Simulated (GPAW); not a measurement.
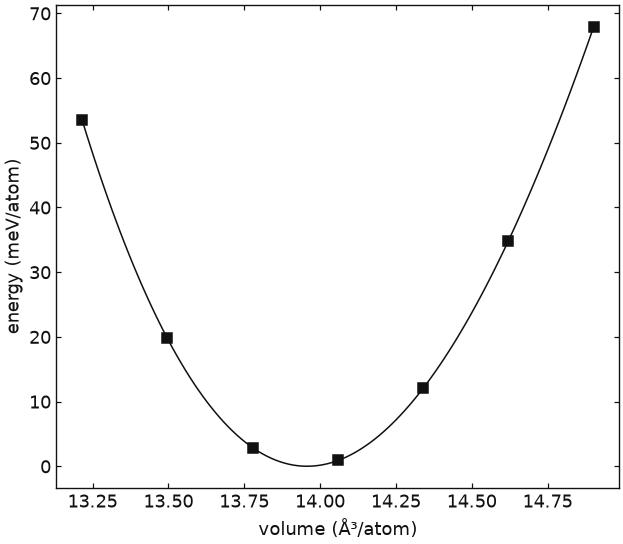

The figure shows the energy against volume.

Computed with GPAW 26.7.0: PAW DFT in plane waves, on a grid or in atomic orbitals, no spin polarisation; energies at scaled volumes of the given cell, shape and fractions fixed, counted from the fit's minimum, third-order Birch-Murnaghan fit. Level: revPBE with D4.

Q: For which of these solids was it computed?
A. Pb, Fm-3m (No. 225)
B. ZrN, Fm-3m (No. 225)
C. Ir, Fm-3m (No. 225)
D. TaC, Fm-3m (No. 225)

A: C, Ir: energy from 0.91 meV/atom to 67.95 meV/atom, V0 13.96 Å³/atom, B0 389 GPa. The others give: ZrN, energy from 0.69 meV/atom to 72.14 meV/atom, V0 11.78 Å³/atom, B0 254 GPa; Pb, energy from −0.01 meV/atom to 18.91 meV/atom, V0 30.38 Å³/atom, B0 46 GPa; TaC, energy from 1.04 meV/atom to 61.65 meV/atom, V0 11.09 Å³/atom, B0 332 GPa.

For Pb, limits of the calculation: spin-orbit coupling left out, heavy elements.

Cost: 4 timed runs behind this (revPBE+D4 equation of state) took 57 s to 1.9 min of wall time each, on one thread of Arm Neoverse V1 or Intel Xeon Platinum 8488C (Sapphire Rapids). The hosts were shared with other jobs.
